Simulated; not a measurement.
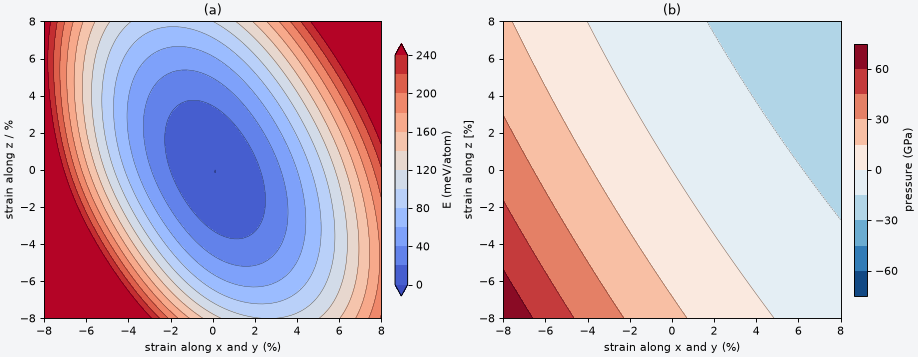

WS₂ (P6_3/mmc, No. 194; 6 atoms in the cell). 
- The cell is strained homogeneously, by one strain along x and y and another along z, with fractional coordinates fixed (x along [1 0 0], z along [0 0 1] of the conventional cell).
- Coordinates scanned: (1) strain along x and y; (2) strain along z.
- The grid has 5 × 5 points.
- Points are written as (first, second).
- Energies: meV/atom, counted from the lowest grid point.
- Theory: DFT PBE+D3(BJ), scalar-relativistic, plane waves, PAW. Settings: cutoff 420 eV, k-mesh 12×12×4 in the order of the run's cell vectors, gaussian smearing 0.05 eV, no spin polarisation.

Panel (a) is the energy and panel (b) the computed pressure on the same grid.

In the figure: filled contours, one colour for all values above the top of the scale. Between grid points the surface is interpolated.

**How does the pressure vary over the map, and what is it at the lowest grid point?**

It runs from −23 GPa at (8 %, 8 %) to 72 GPa at (−8 %, −8 %). At the lowest grid point, (0 %, 0 %), it is 0 GPa.
